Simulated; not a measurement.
System: RbCrCl3.

Space group C2/m; spin-polarised. Net moment 0.0 μB in the 10-atom cell of the calculation; not all magnetic orders were tried. The cell comes from a database of computed structures, not from a measurement.

```
Rb Cr Cl
1.0
    12.37868    0.00000    0.00000
     0.00000    7.10133    0.00000
    -0.25132    0.00000    6.30760
Rb Cr Cl
4 4 12
Direct
  0.16582 0.50000 0.24519
  0.66582 0.00000 0.24519
  0.33418 0.00000 0.75481
  0.83418 0.50000 0.75481
  0.00000 0.00000 0.50000
  0.50000 0.50000 0.50000
  0.00000 0.00000 0.00000
  0.50000 0.50000 0.00000
  0.08005 0.76236 0.78015
  0.58005 0.26236 0.78015
  0.08005 0.23764 0.78015
  0.58005 0.73764 0.78015
  0.33679 0.50000 0.69046
  0.83679 0.00000 0.69046
  0.41995 0.73764 0.21985
  0.91995 0.23764 0.21985
  0.41995 0.26236 0.21985
  0.91995 0.76236 0.21985
  0.16321 0.00000 0.30954
  0.66321 0.50000 0.30954
```

The calculation used DFT PBE, scalar-relativistic, plane waves, PAW.

> What makes up the frontier states of this crystal?

It is gapped, with a Kohn–Sham gap of 0.26 eV at the computed k-points.
The top of the valence band: Cr 3d (75 %) and Cl 3p (20 %) by Löwdin projection on a minimal orbital set; in space Cr about 70 %, Cl about 25 % and Rb little.
The bottom of the conduction band: Cr 3d (70 %) and Cl 3p (25 %) by Löwdin projection on a minimal orbital set; in space Cr about 65 %, Cl about 35 % and Rb little.

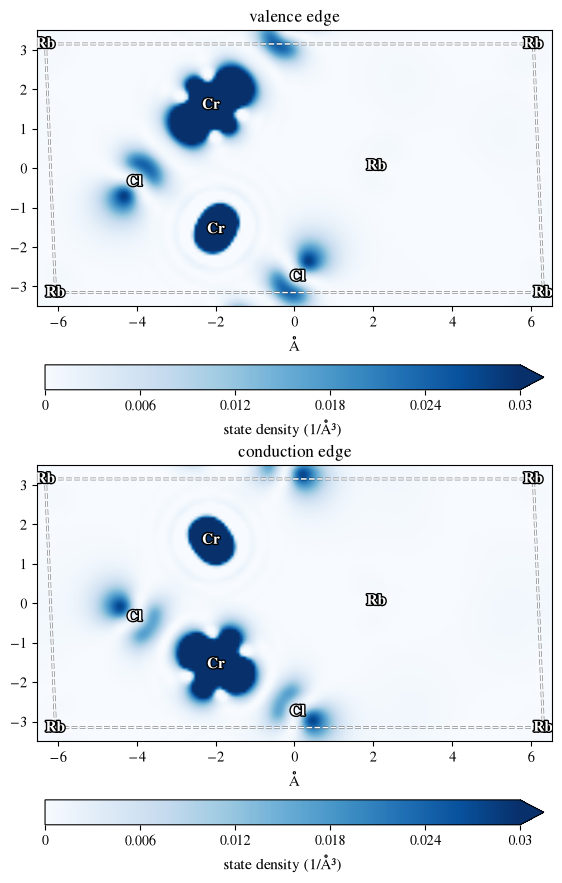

Computed densities of these states (windows −0.6 to 0.0 eV and +0.2 to +0.9 eV about the valence-band maximum) on the (010) plane of the conventional cell.

In a PAW calculation such maps are meaningful between the atoms, not at the nuclei.

Run times: of two timed runs behind this (inputs of 10 atoms), the shorter took 50 s of wall time and the longer 2.9 min, on 2 threads of Arm Neoverse N1. Launch command: `dft run input.yaml --threads 2 --pin off --max-ram 4096MiB --backend cpu --events-out ev --progress --plain --runs-dir out`. The hosts were shared, so the times are rough. The program was a development build.
